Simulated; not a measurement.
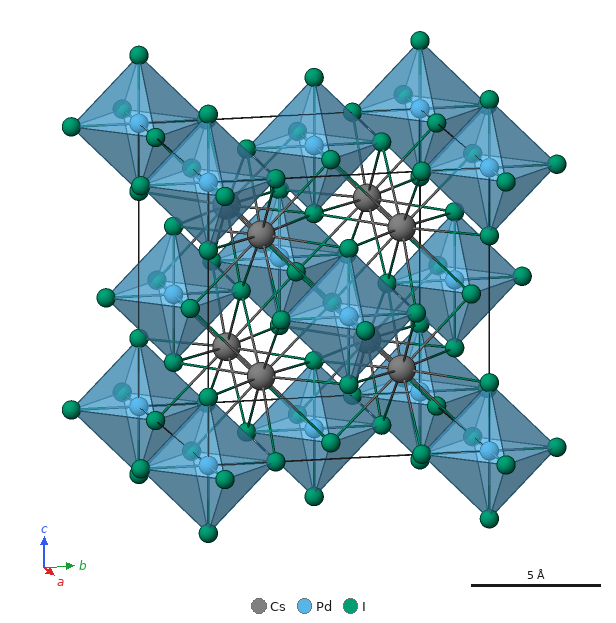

An orthographic polyhedral view of the structure, slightly off an axis. The conventional unit cell is outlined; an atom on or near a face, edge or corner is repeated at each equivalent position. A few atoms beyond the faces are included.

Treated as bonds: Cs–I up to 4.98 Å, I–Pd up to 3.41 Å (cut-off distances).

The composition is Cs2PdI6.

Question: How many neighbours does Pd have, and of what kind?

Answer: Each Pd has six I in an octahedral arrangement at about 2.7 Å.

Question: What lies around I?

Answer: Each I has four Cs and one Pd in a distorted square pyramidal arrangement (about 4.0 Å to Cs, 2.7 Å to Pd).

Question: What kind of network do the bonds form?

Answer: With all bonds counted the structure is a three-dimensional framework. Leaving out the bonds to Cs, what remains is separate PdI6 groups.

Question: Identify the polyhedra and their connectivity.

Answer: The polyhedra are PdI6 octahedra; they share no atoms with one another.

The structure was taken from a structure listed in the Materials Project. Earlier steps of the study may have refined or changed the cell and positions. It went into a calculation with the program.

Cost: the r2SCAN+rVV10 single point behind this (9 atoms in its input) took 18 s of wall time on 4 threads of Arm Neoverse V2, with a peak memory of 2.6 GiB. The command was `dft run input.yaml --threads 4 --pin off --max-ram 4608MiB --backend cpu --events-out ev --progress --plain --runs-dir out`. The host was shared, so the time is rough. The program was a development build.
